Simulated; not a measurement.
**LaAs2Pd2: densities and their changes**

Space group I4/mmm; the calculation finds a residual pressure of about −4 GPa at this fixed cell. The cell comes from a database of computed structures, not from a measurement.

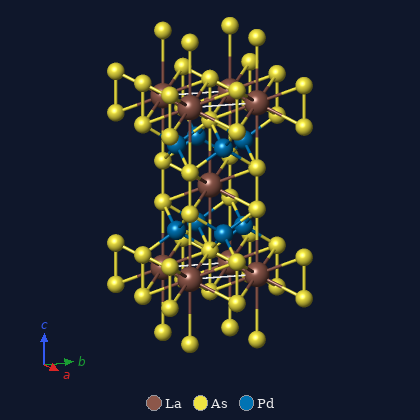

The conventional cell.

Input

```
crystal:
  lattice:
    - [4.3301910836, 0.0, 0.0]
    - [0.0, 4.3301910836, 0.0]
    - [-2.1650955418, -2.1650955418, 5.2214648256]
  atoms:
    - { symbol: La, position: [0.0, 0.0, 0.0] }
    - { symbol: As, position: [0.37958106, 0.37958106, 0.75916212] }
    - { symbol: As, position: [0.62041894, 0.62041894, 0.24083788] }
    - { symbol: Pd, position: [0.75, 0.25, 0.5] }
    - { symbol: Pd, position: [0.25, 0.75, 0.5] }
basis:
  ecutwfc: 420
  fft_grid_basis: typed
kpoints:
  mp_grid: { grid: [8, 8, 8] }
hamiltonian:
  xc: pbesol
scf:
  occupations: { method: gaussian, width: 0.05 }
output:
  forces: true
  stress: true
  eigenvalues: true
  bader: true
  write_density: true
  volumetric_format: npy
  elf: true
```

Command:

```sh
dft run input.yaml --threads 2 --pin off --max-ram 4096MiB --backend cpu --events-out ev --progress --plain --runs-dir out
```

The picture shows the conventional cell (a = 4.33 Å, b = 4.33 Å, c = 10.44 Å, α = 90.00°, β = 90.00°, γ = 90.00°).

Theory: DFT PBEsol, scalar-relativistic, plane waves, PAW.

Core electrons are frozen (PAW), so the maps are meaningful between the atoms, not at the nuclei.

Part 1: Bonding charge

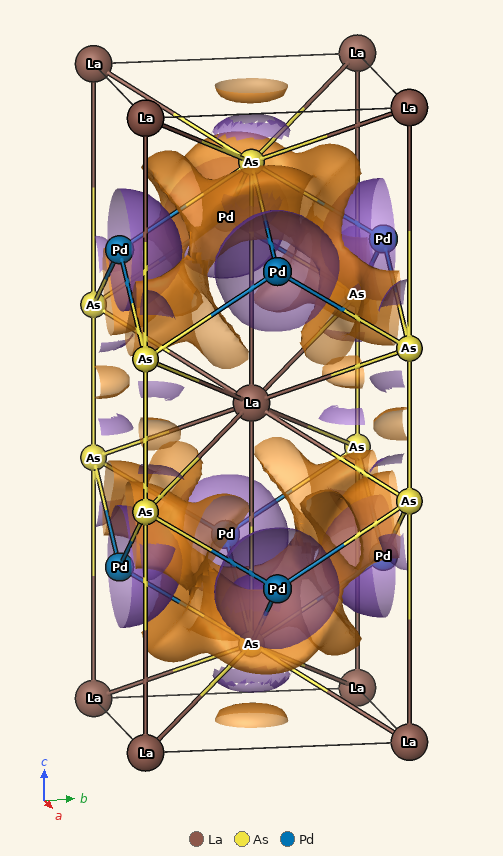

Density of the crystal less the sum of free-atom densities: orange surfaces at +0.03 and purple ones at −0.03 e/Å³, in the conventional cell seen slightly off an axis (the regions close to the nuclei are left out). Cores are masked to 1.0 Å (La), 0.8 Å (As) and 0.9 Å (Pd).

**Read the map: where is density gained and where lost?**

As–As (2.52 Å): Δρ is +0.06 e/Å³ at the midpoint.
- As–Pd (2.55 Å): Δρ is +0.05 e/Å³ at the midpoint.
- Pd–Pd (3.06 Å): Δρ is +0.03 e/Å³ at the midpoint.
- As–La (3.31 Å): Δρ is about zero at the midpoint, so little or no bond charge builds up halfway.
- Over the whole cell, outside the masked cores, the largest gain, 0.06 e/Å³, lies 1.2 Å from an arsenic nucleus and 1.4 Å from a palladium one, and the largest loss lies at the edge of the masked cores of As and Pd.
- In all about 0.24 e an atom is rearranged against the free atoms.
- Bader charges: La +1.51, As −0.37 and Pd −0.39 e.

Part 2: One group of states

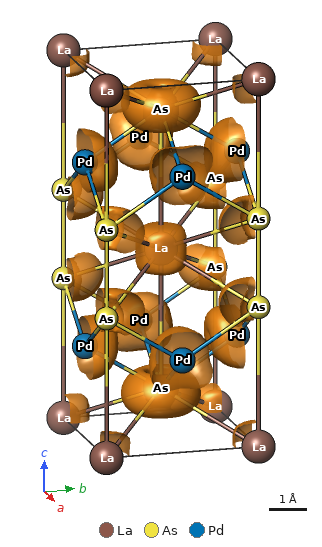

Density of the Kohn–Sham states from −0.25 to +0.25 eV about the Fermi level (the states at the Fermi level), scaled to one electron a cell: orange surface at 0.015 1/Å³, in the conventional cell seen slightly off an axis.

**What is the character of these states?**

Löwdin projections on the PAW files' atomic orbitals give As 4p (35 %), Pd 4d (30 %) and La 5d (25 %). In space (atomic cells sized by Bader volumes) the density divides as Pd about 45 %, As about 35 % and La about 20 %.

Part 3: Change of volume

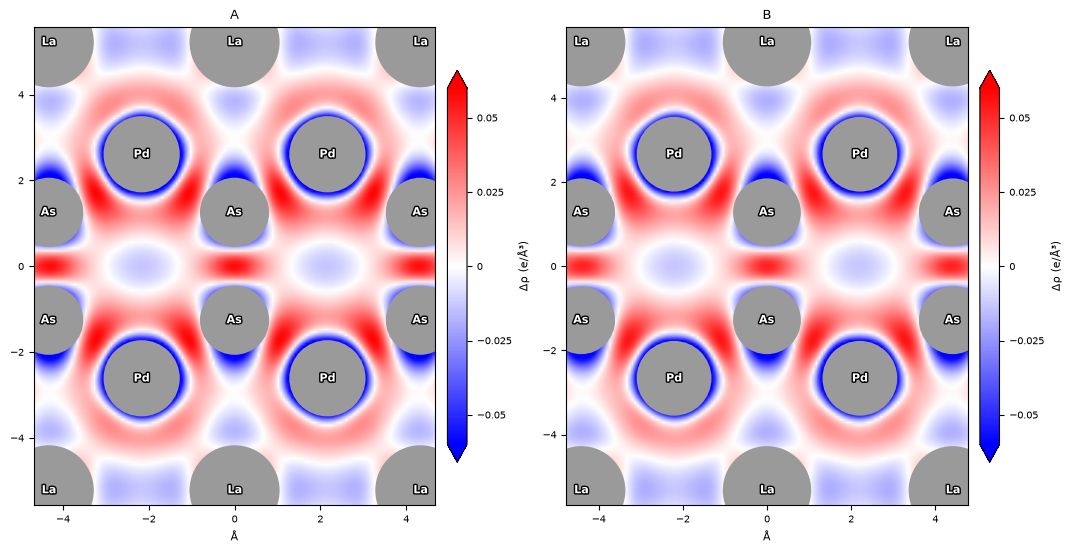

LaAs2Pd2: deformation density on the (100) plane of the conventional cell at two volumes, with the same fractional coordinates and one colour scale. Grey discs cover the cores. Panel B has 106 % of the volume of panel A.

**What changes between the database cell and the scaled one?**

From A to B, As–As goes from 2.52 to 2.56 Å, and Δρ at its midpoint from +0.06 to +0.05 e/Å³.
From A to B, As–Pd goes from 2.55 to 2.60 Å, and Δρ at its midpoint from +0.051 to +0.049 e/Å³.
The pressure is −3.5 GPa in A and −8.8 GPa in B.
Bader charges in A: La +1.51, As −0.37 and Pd −0.39 e; in B: La +1.55, As −0.40 and Pd −0.38 e.
The rearranged charge is 0.24 e an atom in A and 0.24 e in B.
The scaled cell isn't relaxed: forces reach 0.4 eV/Å.

Part 4: Moving an atom

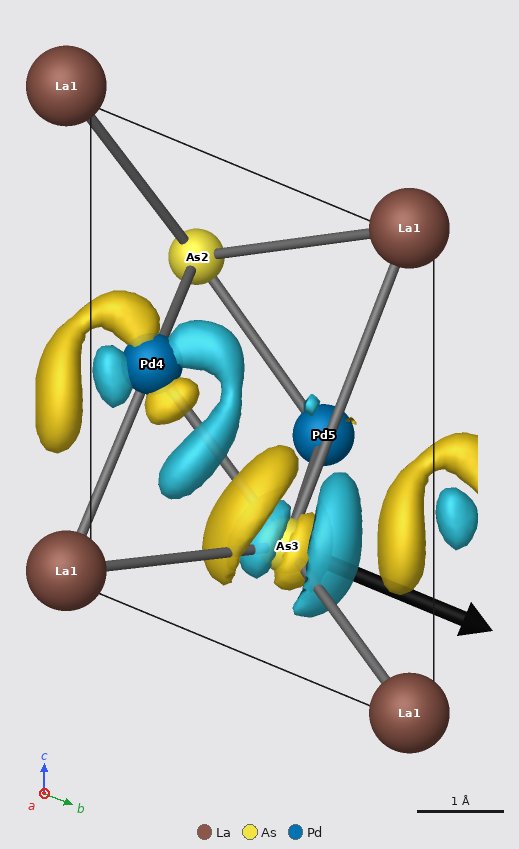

As3 was moved by 0.10 Å along [0 1 0] in the axes of the cell drawn (arrow, not to scale). Change of the density less the rigid motion of the neutral atom's own density: yellow surfaces at +0.006 and cyan ones at −0.006 e/Å³, in the cell of the calculation (origin moved) seen along the a axis.

**How do the electrons respond beyond following the atom?**

About 0.07 e is rearranged in the cell. Outside the cores the largest gain lies at the edge of the masked core of As, and the largest loss lies there too, on other sides.

**How much does the computed force on the atom change?**

The force on it changes by 0.57 eV/Å along the move, against it: a stiffness of about 5.7 eV/Å² for this sublattice shift.

Part 5: Putting it together

Charge passes from La (Pauling electronegativity 1.10, the largest loss an atom) to Pd (2.20, the largest gain), the direction that the scale predicts. The two pressures give a mean stiffness −ΔP/Δln V of about 90 GPa over this range, with the atoms held at their fractional positions.

Run times: 23 s (base cell), 8.6 s (state densities), 23 s (scaled cell) and 48 s (moved atom), on 2 threads of Arm Neoverse V2 (shared host).
